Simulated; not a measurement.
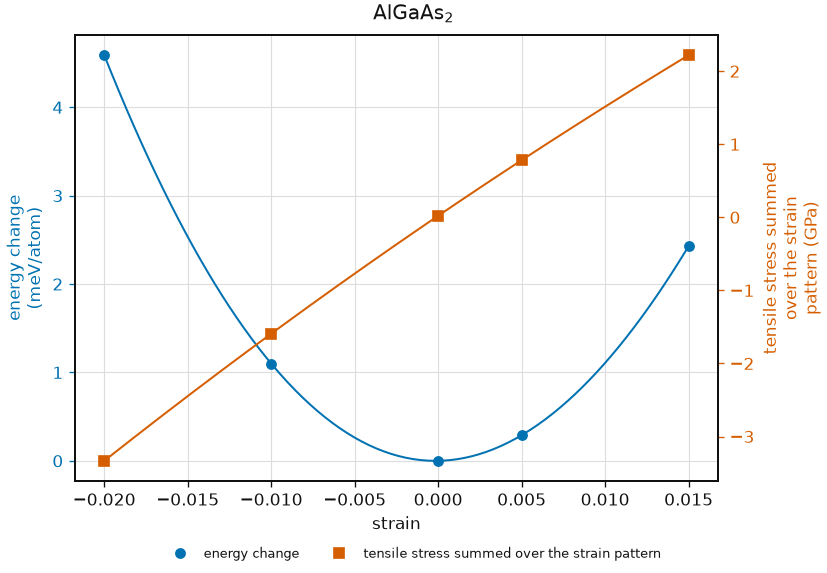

The picture above shows the energy change and tensile stress summed over the strain pattern against strain for AlGaAs₂, space group R3m (No. 160).

Structure:
```yaml
crystal:
  lattice:
    - [2.00427, 1.15717, 6.54431]
    - [-2.00427, 1.15717, 6.54431]
    - [0.00000, -2.31433, 6.54431]
  atoms:
    - { symbol: Al, position: [0.99977, 0.99977, 0.99977] }
    - { symbol: Ga, position: [0.50013, 0.50013, 0.50013] }
    - { symbol: As, position: [0.12500, 0.12500, 0.12500] }
    - { symbol: As, position: [0.62509, 0.62509, 0.62509] }
```

Computed with an electronic-structure code: homogeneous strain of a crystal along one Voigt pattern with engineering shear, fractional coordinates fixed, by plane-wave density functional theory with PAW datasets, free energies less that of the undisturbed cell; scalar-relativistic. Level: PBEsol, no spin polarisation.

- wave cutoff: 420 eV
- k mesh: 12×12×12
- occupations: Gaussian
- smearing width: 0.05 eV
- k shift: (0, 0, 0) (mesh steps)
- start: relaxed
- strain pattern: (1, 0, 0, 0, 0, 0) (xx yy zz yz xz xy with engineering shear)

> Where does the curve of the energy change have its lowest point?

The lowest computed point is at strain 0.000 (0.00 meV/atom).

> How does the tensile stress summed over the strain pattern vary with strain?

It rises from −3.333 GPa at strain −0.020 to 2.219 GPa at 0.015, and changes sign near 0.000.

The computed values:

```
strain  energy change (meV/atom)  tensile stress summed over the strain pattern (GPa)
-0.020                      4.59                                               -3.333
-0.010                      1.10                                               -1.593
 0.000                      0.00                                                0.021
 0.005                      0.29                                                0.782
 0.015                      2.43                                                2.219
```

Run times: 5 of the runs behind this (PBEsol single point; inputs of 4 atoms) took 14 to 34 s of wall time each (median 33 s), on one thread of AMD EPYC 9R45 (Zen 5). Launch command: `dft run input.yaml --threads 1 --pin off --max-ram 2560MiB --backend cpu --events-out ev --progress --plain --runs-dir out`. The hosts were shared, so the times are rough. The program was a development build.
